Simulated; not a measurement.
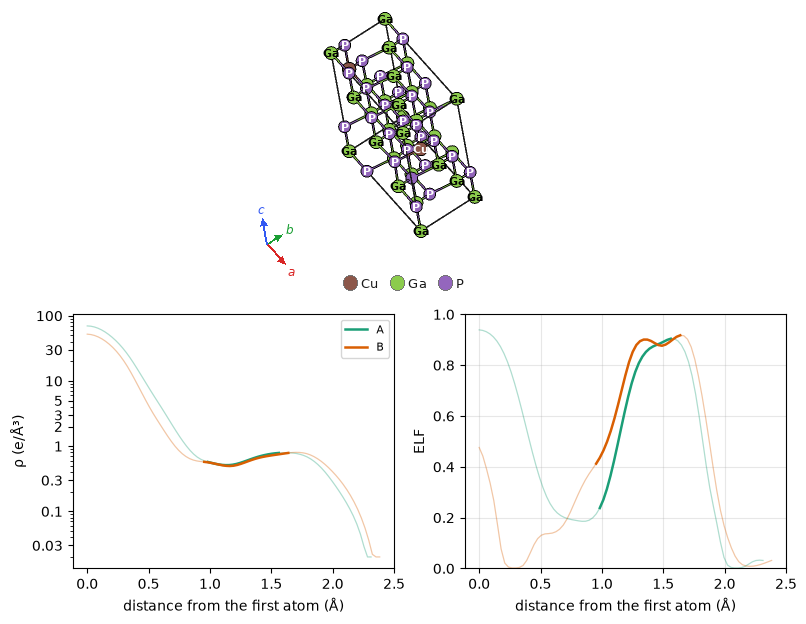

Figure. Ga15CuP16 (cell with a defect). Valence pseudo-density and electron localisation function along straight lines between neighbouring atoms. Thin, pale parts lie inside the atomic spheres. The structure is drawn too.

Spin-polarised.

Level of theory: DFT PBE, scalar-relativistic, plane waves, PAW.

The density is the valence pseudo-density of a PAW calculation; it isn't the true density close to the nuclei.

Q: Which curve belongs to which contact (Cu–P and Ga–P)? The first atom named is at distance zero.

A: Curve A: Cu–P (2.31 Å): ρ at the midpoint is about 0.51 e/Å³; the ELF peaks at about 0.90 in the valence shell of P, 0.8 Å from its nucleus, and is about 0.55 at the midpoint. Curve B: Ga–P (2.38 Å): ρ at the midpoint is about 0.5 e/Å³; the ELF peaks at about 0.90 in the valence shell of P, 0.7 Å from its nucleus, and is about 0.75 at the midpoint.

Timing: a run of the PBE relaxation behind this (32 atoms in its input) took 2.5 min of wall time on 4 threads of Arm Neoverse V1, with a peak memory of 2.4 GiB. The host was shared, and the program was a development build.
